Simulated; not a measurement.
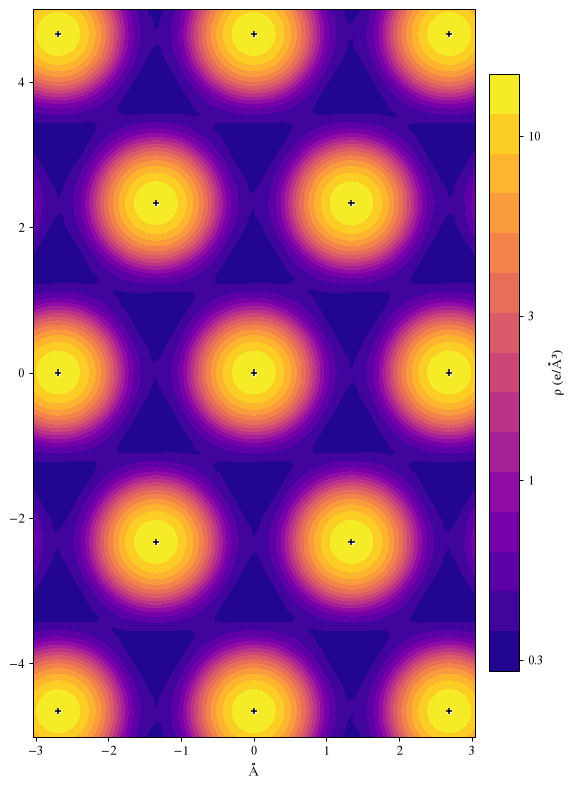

The valence pseudo-density on a plane through atoms (crosses mark nuclei in the plane).

The calculation used DFT PBE, scalar-relativistic, plane waves, PAW.

Candidates:
A. LiSn6S12 (cell with a defect), a = 7.41 Å, b = 7.77 Å, c = 9.37 Å, α = 110.98°, β = 90.00°, γ = 103.79°. The program warned that a starting moment wasn't kept; spin-polarised, but the moments vanished.
B. Rh, a = 5.38 Å, b = 5.38 Å, c = 5.38 Å, α = 60.00°, β = 60.00°, γ = 60.00°. Space group Fm-3m; computed pressure about 6 GPa in this cell; computed without spin polarisation.

Q: Which candidate gave the map?

A: Candidate B: Rh on the (010) plane of the calculation cell, which holds Rh. Rh–Rh (2.69 Å): the density is about 0.37 e/Å³ at the midpoint.

Wall times: PBE single point (8 atoms), 26 s on 2 threads of Arm Neoverse V2; PBE relaxation (19 atoms), 94 s on 4 threads of Intel Xeon 6975P-C (Granite Rapids). This isn't a like-for-like benchmark. The hosts were shared, and the program was a development build.
